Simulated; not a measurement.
# What a change does: single-point calculation on Be

System: Be (1 atom in the cell).
Method of run A: DFT PBE, scalar-relativistic, plane waves, PAW, no spin polarisation.

The structure was made by swapping elements on the sites of another compound; it need not be a known phase. Text and figures count atoms from 1; the logs count them from 0 in places.

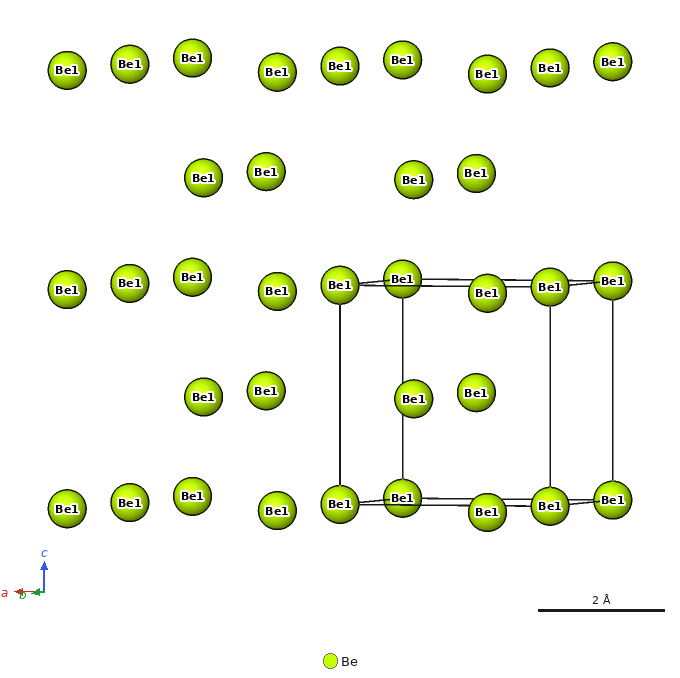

Fig. 1: The structure (ball-and-stick view of the cell 2 times as large as that of the calculation, set on its symmetry axes, repeated 2 × 2 × 2, seen at an oblique angle; atoms are numbered from 1 in the order of the input).

## Input, run A
```yaml
crystal:
  lattice:
    - [-1.7521704651, 1.7521704651, 1.7521704651]
    - [1.7521704651, -1.7521704651, 1.7521704651]
    - [1.7521704651, 1.7521704651, -1.7521704651]
  atoms:
    - { symbol: Be, position: [0.0, 0.0, 0.0] }
basis:
  ecutwfc: 420
kpoints:
  mp_grid: { grid: [16, 16, 16] }
hamiltonian:
  xc: pbe
scf:
  occupations: { method: gaussian, width: 0.1 }
output:
  forces: true
  stress: true
  eigenvalues: true
```

Launched with:
```bash
dft run input.yaml --threads 1 --pin off --max-ram 1331MiB --backend cpu --events-out ev --progress --plain --runs-dir out
```

Hardware: 1 thread of an Arm (aarch64) CPU, shared host.

## Output, shortened to warnings, some set-up lines, iterations and results (run A)
```
Basis set: ecut = 420 eV, 429 PW (Γ), exchange–correlation on 48×48×48 points (8 copies of the dense FFT grid, shifted against one another)
Symmetry: 48 space group operations
k-points: 145 of 4096
Initial density: superposition of atomic densities (neutral atoms: chi_scale 0, normalization atom), corrected by the library's trained network
[...]
SCF iter   1: F=—  HF=-90.818819 eV  |F-HF|=—  |Δ(HF+E_count)|=         —  Δρ=8.95e-4  dr2=1.30e-4  ethr=1.77e-3  ⟨swp⟩=5.0  Hψ=7150  notcnv=0
SCF iter   2: F=—  HF=-90.818799 eV  |F-HF|=—  |Δ(HF+E_count)|=   2.06e-5  Δρ=4.68e-4  dr2=3.52e-5  ethr=6.48e-6  ⟨swp⟩=1.2  Hψ=1910  notcnv=0
SCF iter   3: F=—  HF=-90.818897 eV  |F-HF|=—  |Δ(HF+E_count)|=   9.88e-5  Δρ=2.64e-5  dr2=2.00e-7  ethr=1.76e-6  ⟨swp⟩=2.0  Hψ=1010  notcnv=0
SCF iter   4: F=-90.818897 eV  HF=-90.818897 eV  |F-HF|=3.99e-9  |Δ(HF+E_count)|=   6.91e-8  Δρ=2.91e-6  dr2=9.39e-10  ethr=1.00e-8  ⟨swp⟩=1.9  Hψ=1006  notcnv=0
SCF iter   5: F=-90.818897 eV  HF=-90.818897 eV  |F-HF|=1.37e-11  |Δ(HF+E_count)|=   4.07e-9  Δρ=2.50e-7  dr2=9.41e-12  ethr=4.70e-11  ⟨swp⟩=2.0  Hψ=1005  notcnv=0
SCF iter   6: F=-90.818897 eV  HF=-90.818897 eV  |F-HF|=1.42e-14  |Δ(HF+E_count)|=  1.45e-11  Δρ=1.29e-8  dr2=4.45e-14  ethr=1.00e-12  ⟨swp⟩=1.0  Hψ=2011  notcnv=0
SCF 1 converged in 6 iterations: F = -90.818897 eV  dr2 = 4.45e-14
SCF converged after 6 iterations
Free energy (F): -90.818897 eV
Harris-Foulkes:  -90.818897 eV  (|F-HF|=1.42e-14)
Internal energy: -90.816377 eV  (E = F + TS)
E sigma→0 (E₀):  -90.817637 eV
Entropy (-TS):   -0.002521 eV (-2.521 meV/atom)
Fermi energy:    1.306323 eV
--- Per-component energies (eV) ---
  E_band       = -2.550433
  E_kinetic    = 11.544577
  E_local      = -1.878573  (includes V_loc(G=0)·N_el)
  E_nonlocal   = 4.219626
  E_hartree    = 0.115061
  E_xc         = -15.718918
  E_vxc        = -15.528654  (∫ρ·V_xc dr)
  E_paw        = -59.190288  (= ΣΔE_a)
  E_vpaw       = -1.137531  (= ΣTr[D̂ρ^β])
  E_aug_tail   = -0.000000  (compensation charges beyond the density's cutoff)
  E_ewald      = -29.907861
  E_smearing   = -0.002521  (= −TS)
  E_closure    = 0.000000  (closes the sum)
  Σ components = -90.818897   (vs F -90.818897, Δ=0.00e0)
--- Forces (eV/Å), atoms counted from 1 ---
  atom   1  Be     0.00000000     0.00000000    -0.00000000
  max |Σ_I F_I| component: 1.72e-32 eV/Å
--- Stress (GPa, compression-positive) ---
      -19.446740       0.000000      -0.000000
        0.000000     -19.446740       0.000000
       -0.000000      -0.000000     -19.446740
  P = ⅓ Tr σ = -19.4467 GPa (-194.467 kbar)
```

Run B used a changed input.

## The two runs side by side

| quantity | run A | run B |
| --- | --- | --- |
| outcome | converged | converged |
| free energy per atom (eV) | −90.8189 | −90.8126 |
| energy per atom, smearing taken to zero (eV) | −90.8176 | −90.8113 |
| gap on the mesh (eV) | 0.00 | 0.00 |
| pressure (GPa) | −19.45 | −20.00 |
| largest force (eV/Å) | 0.000 | 0.000 |
| SCF iterations | 6 | 6 |
| irreducible k-points | 145 | 29 |
| plane waves at Γ | 429 | 429 |

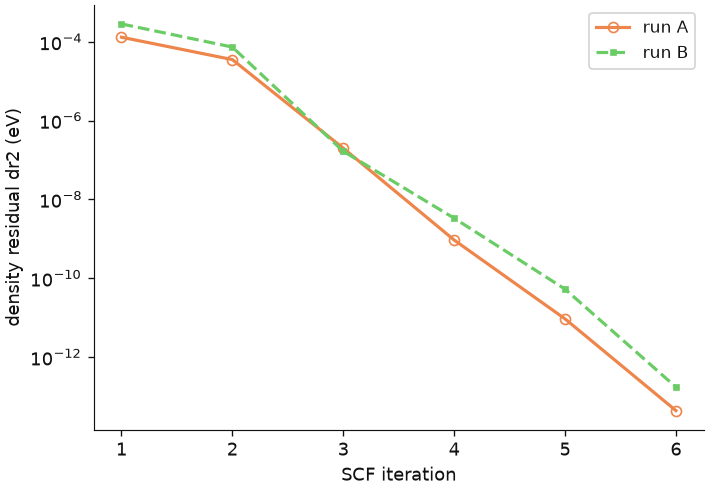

Fig. 2: Convergence of the two runs: density residual dr2 against the SCF iteration. Run A takes 6 iterations in all, and run B takes 6.

Which change of the input explains these differences?

The change (lines with − go, lines with + come):
```diff
-  mp_grid: { grid: [16, 16, 16] }
+  mp_grid: { grid: [8, 8, 8] }
```

The free energy of run B is 6.3 meV per atom higher, which measures how much it depends on this numerical setting. The pressure goes from −19.45 to −20.00 GPa. The number of SCF iterations is the same. The irreducible k-points go from 145 to 29.

## Output, shortened to warnings, some set-up lines, iterations and results (run B)
```
Basis set: ecut = 420 eV, 429 PW (Γ), exchange–correlation on 48×48×48 points (8 copies of the dense FFT grid, shifted against one another)
Symmetry: 48 space group operations
k-points: 29 of 512
Initial density: superposition of atomic densities (neutral atoms: chi_scale 0, normalization atom), corrected by the library's trained network
[...]
SCF iter   1: F=—  HF=-90.812451 eV  |F-HF|=—  |Δ(HF+E_count)|=         —  Δρ=1.20e-3  dr2=2.82e-4  ethr=1.77e-3  ⟨swp⟩=5.0  Hψ=1404  notcnv=0
SCF iter   2: F=—  HF=-90.812473 eV  |F-HF|=—  |Δ(HF+E_count)|=   2.18e-5  Δρ=6.16e-4  dr2=7.31e-5  ethr=1.41e-5  ⟨swp⟩=1.0  Hψ=378  notcnv=0
SCF iter   3: F=—  HF=-90.812586 eV  |F-HF|=—  |Δ(HF+E_count)|=   1.13e-4  Δρ=2.55e-5  dr2=1.67e-7  ethr=3.65e-6  ⟨swp⟩=1.9  Hψ=205  notcnv=0
SCF iter   4: F=-90.812586 eV  HF=-90.812586 eV  |F-HF|=4.81e-9  |Δ(HF+E_count)|=   1.17e-7  Δρ=4.33e-6  dr2=3.36e-9  ethr=8.34e-9  ⟨swp⟩=1.9  Hψ=205  notcnv=0
SCF iter   5: F=-90.812586 eV  HF=-90.812586 eV  |F-HF|=5.56e-11  |Δ(HF+E_count)|=   4.98e-9  Δρ=5.27e-7  dr2=5.34e-11  ethr=1.68e-10  ⟨swp⟩=1.9  Hψ=205  notcnv=0
SCF iter   6: F=-90.812586 eV  HF=-90.812586 eV  |F-HF|=1.42e-13  |Δ(HF+E_count)|=  5.83e-11  Δρ=2.89e-8  dr2=1.76e-13  ethr=2.67e-12  ⟨swp⟩=1.0  Hψ=408  notcnv=0
SCF 1 converged in 6 iterations: F = -90.812586 eV  dr2 = 1.76e-13
SCF converged after 6 iterations
Free energy (F): -90.812586 eV
Harris-Foulkes:  -90.812586 eV  (|F-HF|=1.42e-13)
Internal energy: -90.809963 eV  (E = F + TS)
E sigma→0 (E₀):  -90.811274 eV
Entropy (-TS):   -0.002623 eV (-2.623 meV/atom)
Fermi energy:    1.162386 eV
--- Per-component energies (eV) ---
  E_band       = -2.546748
  E_kinetic    = 11.612425
  E_local      = -1.843815  (includes V_loc(G=0)·N_el)
  E_nonlocal   = 4.103570
  E_hartree    = 0.111191
  E_xc         = -15.714474
  E_vxc        = -15.522028  (∫ρ·V_xc dr)
  E_paw        = -59.170998  (= ΣΔE_a)
  E_vpaw       = -1.119282  (= ΣTr[D̂ρ^β])
  E_aug_tail   = -0.000000  (compensation charges beyond the density's cutoff)
  E_ewald      = -29.907861
  E_smearing   = -0.002623  (= −TS)
  E_closure    = -0.000000  (closes the sum)
  Σ components = -90.812586   (vs F -90.812586, Δ=0.00e0)
--- Forces (eV/Å), atoms counted from 1 ---
  atom   1  Be     0.00000000    -0.00000000     0.00000000
  max |Σ_I F_I| component: 1.54e-32 eV/Å
--- Stress (GPa, compression-positive) ---
      -19.997017      -0.000000       0.000000
        0.000000     -19.997017      -0.000000
       -0.000000      -0.000000     -19.997017
  P = ⅓ Tr σ = -19.9970 GPa (-199.970 kbar)
```

For run A: The cell is under a tension of 19.4 GPa at this level, so it is not at its volume of zero pressure. For run B: The cell is under a tension of 20.0 GPa at this level, so it is not at its volume of zero pressure.

Cost: of two timed runs behind this (PBE single point), the shorter needed 0.43 s of wall time and the longer 1.1 s, on one thread (processor not recorded). The program was a development build.
